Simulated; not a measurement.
```yaml
crystal:
  lattice:
    - [4.73800, 0.00000, 0.00000]
    - [0.00000, 4.73800, 0.00000]
    - [0.00000, 0.00000, 3.18650]
  atoms:
    - { symbol: Sn, position: [0.50000, 0.50000, 0.50000] }
    - { symbol: Sn, position: [0.00000, 0.00000, 0.00000] }
    - { symbol: O, position: [0.80710, 0.19290, 0.50000] }
    - { symbol: O, position: [0.69290, 0.69290, 0.00000] }
    - { symbol: O, position: [0.19290, 0.80710, 0.50000] }
    - { symbol: O, position: [0.30710, 0.30710, 0.00000] }
```

Space group P4₂/mnm; not relaxed (largest force 0.3 eV/Å); computed pressure about 17 GPa in this cell.

Method: Kohn-Sham DFT of a periodic cell, BLYP, built-in PAW.

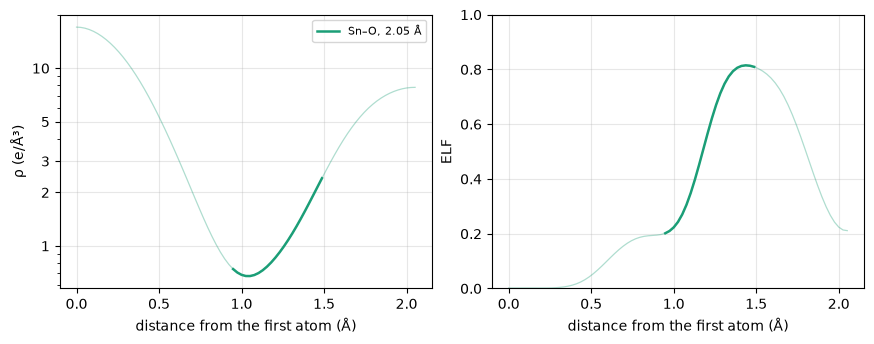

SnO2. Valence electron density and ELF along straight lines between neighbouring atoms. Thin, pale parts lie inside the atomic spheres.

Core electrons are frozen (PAW), and the valence fields are smoothed inside the atomic spheres.

What can be read from the curves?

Sn–O (2.05 Å): ρ at the midpoint is about 0.68 e/Å³; the ELF peaks at about 0.80 in the valence shell of O, 0.6 Å from its nucleus, and is about 0.25 at the midpoint; no shared electron pair shows on this line.

The BLYP band structure behind this (6 atoms in its input) took 9.9 s of wall time on 2 threads of Arm Neoverse V2, with a peak memory of 0.48 GiB. Command: `dft run input.yaml --threads 2 --pin off --max-ram 5632MiB --backend cpu --events-out ev --progress --plain --runs-dir out`. The host was shared, and the program was a development build.
